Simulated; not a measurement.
# TlPd3: band-structure calculation (part 2 of 2)

Continued. System: TlPd3 (4 atoms in the cell). Method: DFT, LDA, PAW with the program's default frozen-core files, scalar-relativistic, no spin polarisation; cutoff 420 eV, 12×12×12 k-mesh, Fermi–Dirac smearing of 0.03 eV. The structure derives from a Materials Project entry. It belongs to a series of runs on one base structure; here: PAW files in place of LAPW.

Geometry of the input (Å; fractional positions):
```
-2.0904  2.0904  3.7962
2.0904  -2.0904  3.7962
2.0904  2.0904  -3.7962
Tl 0.0000  0.0000  0.0000
Pd 0.5000  0.5000  0.0000
Pd 0.7500  0.2500  0.5000
Pd 0.2500  0.7500  0.5000
```

### File dos.tsv, continued
```
-5.200000	1.455793e-1	3.600051e1
-5.000000	9.149652e-1	3.608089e1
-4.800000	3.247203e0	3.649865e1
-4.600000	3.438119e0	3.722667e1
-4.400000	1.728077e0	3.775685e1
-4.200000	1.478293e0	3.802697e1
-4.000000	4.556334e0	3.852765e1
-3.800000	7.800920e0	3.973292e1
-3.600000	1.028792e1	4.161032e1
-3.400000	9.552394e0	4.375103e1
-3.200000	7.310878e0	4.534409e1
-3.000000	6.579115e0	4.663037e1
-2.800000	7.342398e0	4.802331e1
-2.600000	8.538961e0	4.984663e1
-2.400000	6.408736e0	5.118908e1
-2.200000	6.325559e0	5.245293e1
-2.000000	6.608594e0	5.377986e1
-1.800000	7.337828e0	5.509725e1
-1.600000	7.975468e0	5.684627e1
-1.400000	8.709182e0	5.815417e1
-1.200000	1.001227e1	6.034784e1
-1.000000	8.123541e0	6.233577e1
-0.800000	3.617297e0	6.322608e1
-0.600000	5.974432e0	6.402049e1
-0.400000	7.619378e0	6.578565e1
-0.200000	2.297380e0	6.656755e1
0.000000	1.682935e0	6.696665e1
0.200000	1.396514e0	6.726665e1
0.400000	1.250105e0	6.752824e1
0.600000	1.215166e0	6.777314e1
0.800000	1.231008e0	6.801556e1
1.000000	1.577865e0	6.829822e1
1.200000	1.569408e0	6.861706e1
1.400000	1.448374e0	6.891954e1
1.600000	1.349032e0	6.919667e1
1.800000	1.331895e0	6.946279e1
2.000000	1.297312e0	6.972824e1
2.200000	1.265660e0	6.998497e1
2.400000	1.195029e0	7.022989e1
2.600000	1.195129e0	7.047041e1
2.800000	9.998907e-1	7.069036e1
3.000000	8.847843e-1	7.087934e1
3.200000	8.751342e-1	7.104894e1
3.400000	8.524512e-1	7.122140e1
3.600000	8.159601e-1	7.139275e1
3.800000	1.098744e0	7.156608e1
4.000000	1.660657e0	7.186603e1
4.200000	1.344045e0	7.216787e1
4.400000	1.034762e0	7.240354e1
4.600000	9.539992e-1	7.259048e1
4.800000	1.011951e0	7.279517e1
5.000000	9.545646e-1	7.299006e1
5.200000	9.885745e-1	7.317977e1
5.400000	1.092112e0	7.338719e1
5.600000	1.415628e0	7.364239e1
5.800000	1.349786e0	7.392092e1
6.000000	1.272498e0	7.418099e1
6.200000	1.326252e0	7.443650e1
6.400000	1.557798e0	7.472212e1
6.600000	1.403025e0	7.503273e1
6.800000	1.199238e0	7.529292e1
7.000000	1.086947e0	7.551402e1
7.200000	1.048844e0	7.572744e1
7.400000	1.089948e0	7.593466e1
7.600000	1.499322e0	7.619711e1
7.800000	1.509137e0	7.650451e1
8.000000	1.537490e0	7.680325e1
```

### File rho_z.tsv
```
# z_ang	rho[e/angstrom^3]
# format = dft-planar-average/11
# lattice	-2.090360831	2.090360831	3.796155119
# lattice	2.090360831	-2.090360831	3.796155119
# lattice	2.090360831	2.090360831	-3.796155119
# sites	4
# site	81	0.000000000	0.000000000	0.000000000
# site	46	0.000000000	0.000000000	3.796155119
# site	46	0.000000000	2.090360831	1.898077560
# site	46	2.090360831	0.000000000	1.898077560
0.000000	1.275772e0
0.133651	1.254810e0
0.267303	1.194382e0
0.400954	1.101507e0
0.534605	9.867390e-1
0.668256	8.628184e-1
0.801908	7.437984e-1
0.935559	6.449786e-1
1.069210	5.824706e-1
1.202861	5.706353e-1
1.336513	6.174345e-1
1.470164	7.204226e-1
1.603815	8.664119e-1
1.737467	1.035125e0
1.871118	1.204414e0
2.004769	1.354535e0
2.138420	1.470588e0
2.272072	1.543221e0
2.405723	1.567858e0
2.539374	1.543221e0
2.673025	1.470588e0
2.806677	1.354535e0
2.940328	1.204414e0
3.073979	1.035125e0
3.207631	8.664119e-1
3.341282	7.204226e-1
3.474933	6.174345e-1
3.608584	5.706353e-1
3.742236	5.824706e-1
3.875887	6.449786e-1
4.009538	7.437984e-1
4.143189	8.628184e-1
4.276841	9.867390e-1
4.410492	1.101507e0
4.544143	1.194382e0
4.677795	1.254810e0
```

### File v_z.tsv
```
# z_ang	v_es[eV]	v_tot[eV]
# format = dft-planar-average/11
# xc	lda
# density_cutoff_ev	1680
# datasets	Tl=:simpson_from_first_knot:soft:shift=-2159414	Pd=:simpson_from_first_knot:soft:shift=-2028688
# lattice	-2.090360831	2.090360831	3.796155119
# lattice	2.090360831	-2.090360831	3.796155119
# lattice	2.090360831	2.090360831	-3.796155119
# sites	4
# site	81	0.000000000	0.000000000	0.000000000
# site	46	0.000000000	0.000000000	3.796155119
# site	46	0.000000000	2.090360831	1.898077560
# site	46	2.090360831	0.000000000	1.898077560
0.000000	7.639788e0	-5.586972e0
0.133651	7.738130e0	-5.469204e0
0.267303	8.023402e0	-5.126477e0
0.400954	8.473098e0	-4.584636e0
0.534605	9.049286e0	-3.889199e0
0.668256	9.700528e0	-3.104250e0
0.801908	1.035204e1	-2.321126e0
0.935559	1.090492e1	-1.656242e0
1.069210	1.129522e1	-1.188341e0
1.202861	1.150522e1	-9.438764e-1
1.336513	1.152170e1	-9.371236e-1
1.470164	1.131350e1	-1.193311e0
1.603815	1.086208e1	-1.720399e0
1.737467	1.021098e1	-2.462453e0
1.871118	9.465783e0	-3.301488e0
2.004769	8.738039e0	-4.114650e0
2.138420	8.126152e0	-4.794170e0
2.272072	7.717718e0	-5.245731e0
2.405723	7.573849e0	-5.404380e0
2.539374	7.717718e0	-5.245731e0
2.673025	8.126152e0	-4.794170e0
2.806677	8.738039e0	-4.114650e0
2.940328	9.465783e0	-3.301488e0
3.073979	1.021098e1	-2.462453e0
3.207631	1.086208e1	-1.720399e0
3.341282	1.131350e1	-1.193311e0
3.474933	1.152170e1	-9.371236e-1
3.608584	1.150522e1	-9.438764e-1
3.742236	1.129522e1	-1.188341e0
3.875887	1.090492e1	-1.656242e0
4.009538	1.035204e1	-2.321126e0
4.143189	9.700528e0	-3.104250e0
4.276841	9.049286e0	-3.889199e0
4.410492	8.473098e0	-4.584636e0
4.544143	8.023402e0	-5.126477e0
4.677795	7.738130e0	-5.469204e0
```

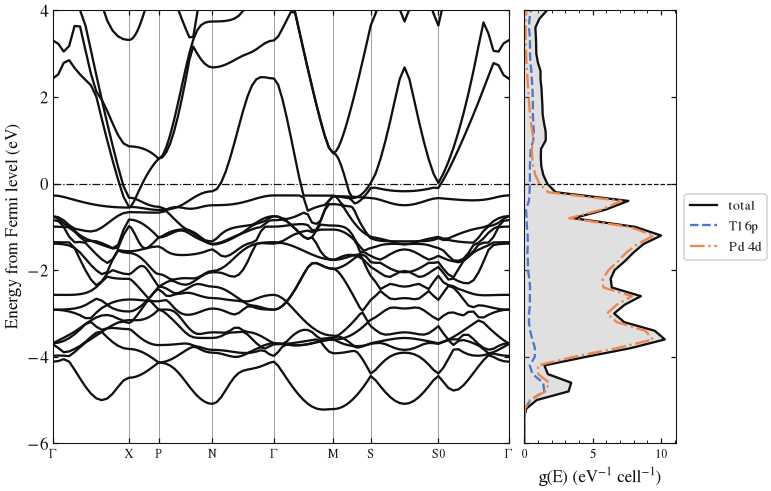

Figure 1. Band structure along Γ–X–P–N–Γ–M–S–S0–Γ and density of states (projected on Löwdin-orthogonalised atomic shells), with energies from the Fermi level. Bands cross the Fermi level: a metal at this level of theory.

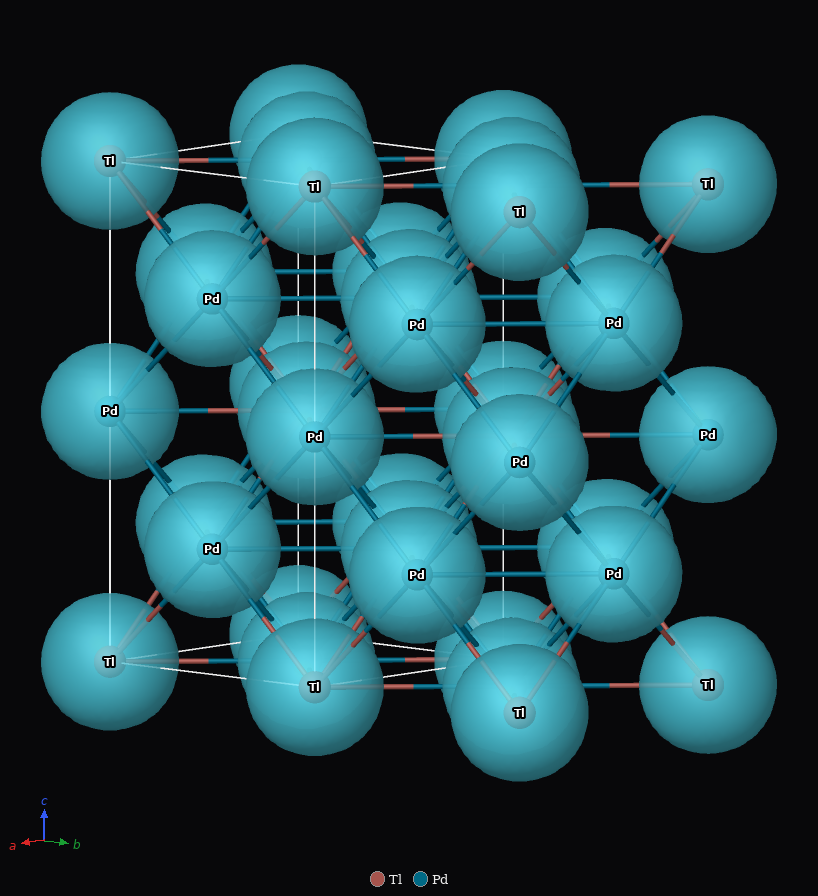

Figure 2. Isosurface of the valence charge density (pseudo) at 0.6 e/Å³ (cyan), seen at an oblique angle. Sticks mark near contacts. The outline is the cell set on symmetry axes. At this value the density breaks into separate islands; it holds about 80 % of the electrons treated as valence (semicore included). It is pinched off along the Tl–Pd (2.82 Å), Pd–Pd (2.82 Å), Tl–Pd (2.96 Å) and Pd–Pd (2.96 Å) contacts. On the grid the lowest density along these lines, outside the cores, is 0.28 e/Å³ (Tl–Pd, 2.82 Å), 0.27 e/Å³ (Pd–Pd, 2.82 Å), 0.23 e/Å³ (Tl–Pd, 2.96 Å) and 0.22 e/Å³ (Pd–Pd, 2.96 Å). The plotted fields are those of the smooth pseudo-waves, so they aren't physical inside the PAW spheres.

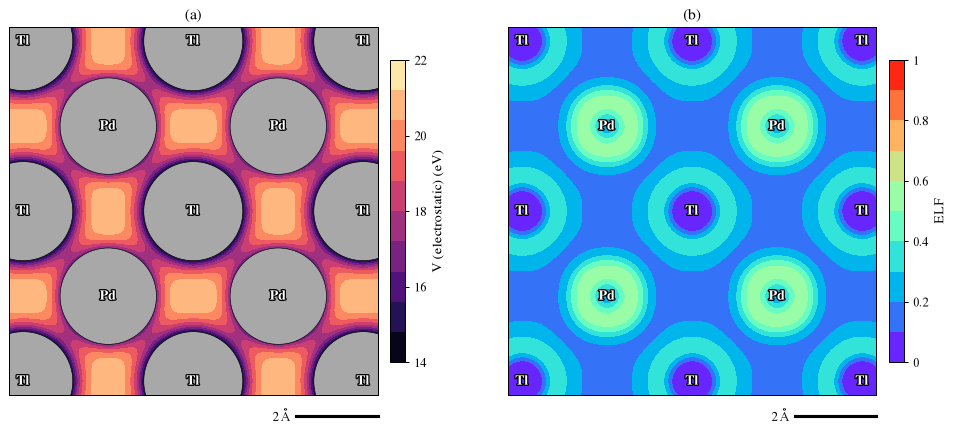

Figure 3. (a) electrostatic potential (local pseudopotential plus Hartree) felt by an electron; (b) ELF on the (001) plane of the conventional cell. Grey discs, where drawn, cover atomic cores. The plane passes through Tl and Pd nuclei. Tl–Pd (2.96 Å): the ELF is about 0.20 at the midpoint (no localised pair between them). The strong features right at Pd lie inside the PAW spheres (semicore, d or f shells) and say nothing about bonding. Outside the cores the potential energy rises away from the atoms and is highest about 1.9 Å from the nearest atoms; outside the discs it spans about 7 eV, and its zero is arbitrary.

Timing: the run behind this (4 atoms in its input) needed 63 s on one thread of Arm Neoverse V1, with a peak memory of 0.58 GiB. Command: `dft run input.yaml --threads 1 --pin off --max-ram 4096MiB --backend cpu --events-out ev --progress --plain --runs-dir out`. The host was shared with other jobs. The program was a development build.
